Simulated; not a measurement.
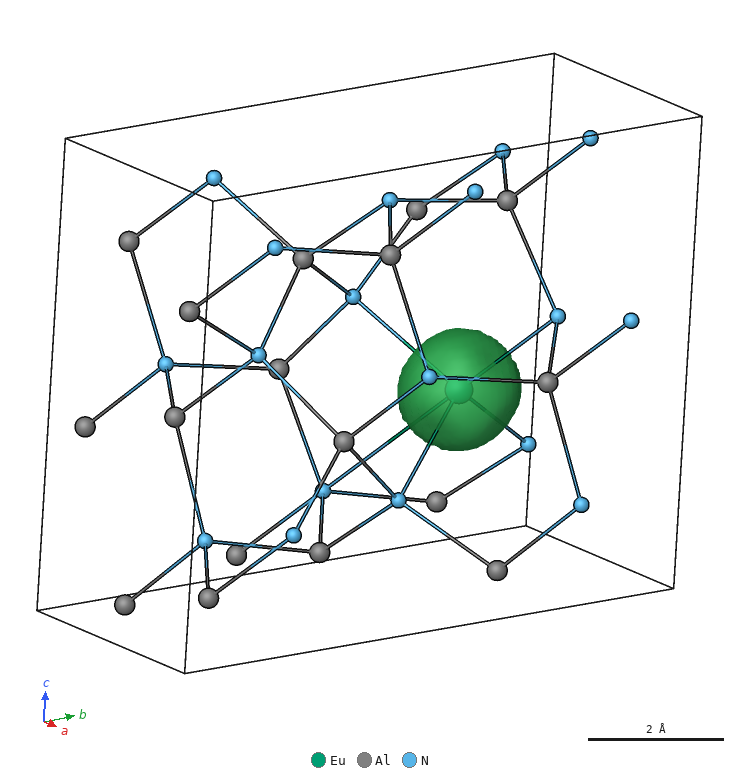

EuAl₁₇N₁₈ (cell with a defect). Isosurfaces of the magnetisation density (up minus down) at +0.2 (green) and −0.2 e/Å³ (red), seen slightly off an axis. Sticks mark near contacts.

Hubbard U of 6 eV on Eu f only; spin-polarised.

The calculation used DFT PBE+U, scalar-relativistic, plane waves, PAW.

```yaml
crystal:
  lattice:
    - [-4.69531, 2.71084, 5.01802]
    - [0.00000, -5.42167, 5.01802]
    - [4.69531, 2.71084, 5.01802]
  atoms:
    - { symbol: Eu, position: [0.38948, 0.72281, 0.38948] }
    - { symbol: Al, position: [0.72689, 0.38597, 0.38525] }
    - { symbol: Al, position: [0.05264, 0.71858, 0.72689] }
    - { symbol: Al, position: [0.05264, 0.06023, 0.38525] }
    - { symbol: Al, position: [0.38525, 0.38597, 0.72689] }
    - { symbol: Al, position: [0.72689, 0.71858, 0.05264] }
    - { symbol: Al, position: [0.71963, 0.05296, 0.71963] }
    - { symbol: Al, position: [0.05495, 0.38829, 0.05495] }
    - { symbol: Al, position: [0.38525, 0.06023, 0.05264] }
    - { symbol: Al, position: [0.78748, 0.78107, 0.44774] }
    - { symbol: Al, position: [0.10398, 0.43731, 0.44674] }
    - { symbol: Al, position: [0.44774, 0.78107, 0.78748] }
    - { symbol: Al, position: [0.44774, 0.12082, 0.44774] }
    - { symbol: Al, position: [0.77660, 0.44347, 0.77660] }
    - { symbol: Al, position: [0.10398, 0.78008, 0.10398] }
    - { symbol: Al, position: [0.11014, 0.10993, 0.77660] }
    - { symbol: Al, position: [0.44674, 0.43731, 0.10398] }
    - { symbol: Al, position: [0.77660, 0.10993, 0.11014] }
    - { symbol: N, position: [0.53809, 0.87143, 0.53809] }
    - { symbol: N, position: [0.84454, 0.51744, 0.51427] }
    - { symbol: N, position: [0.18410, 0.84761, 0.84454] }
    - { symbol: N, position: [0.18410, 0.17788, 0.51427] }
    - { symbol: N, position: [0.51427, 0.51744, 0.84454] }
    - { symbol: N, position: [0.84454, 0.84761, 0.18410] }
    - { symbol: N, position: [0.84832, 0.18166, 0.84832] }
    - { symbol: N, position: [0.18499, 0.51832, 0.18499] }
    - { symbol: N, position: [0.51427, 0.17788, 0.18410] }
    - { symbol: N, position: [0.59440, 0.54746, 0.21412] }
    - { symbol: N, position: [0.90469, 0.23802, 0.23712] }
    - { symbol: N, position: [0.21412, 0.54746, 0.59440] }
    - { symbol: N, position: [0.21412, 0.92773, 0.21412] }
    - { symbol: N, position: [0.57267, 0.24697, 0.57267] }
    - { symbol: N, position: [0.90469, 0.57046, 0.90469] }
    - { symbol: N, position: [0.91364, 0.90600, 0.57267] }
    - { symbol: N, position: [0.23712, 0.23802, 0.90469] }
    - { symbol: N, position: [0.57267, 0.90600, 0.91364] }
```

### Describe the spin distribution.

The spin density sits on Eu: +5.8 μB in one cell of 36 atoms: a single local moment. The cell of the calculation (36 atoms) carries 6.0 μB of net spin moment. Only one sign reaches the isovalue.

Run time: the PBE+U relaxation behind this (36 atoms in its input) needed 51 s of wall time on 8 threads of Intel Xeon at 2.5 GHz (Skylake/Cascade Lake), with a peak memory of 1.3 GiB. The command was `dft run input.yaml --threads 8 --pin off --max-ram 16384MiB --backend cpu --events-out ev --progress --plain --runs-dir out`. The host was shared, so the time is rough. The program was a development build.
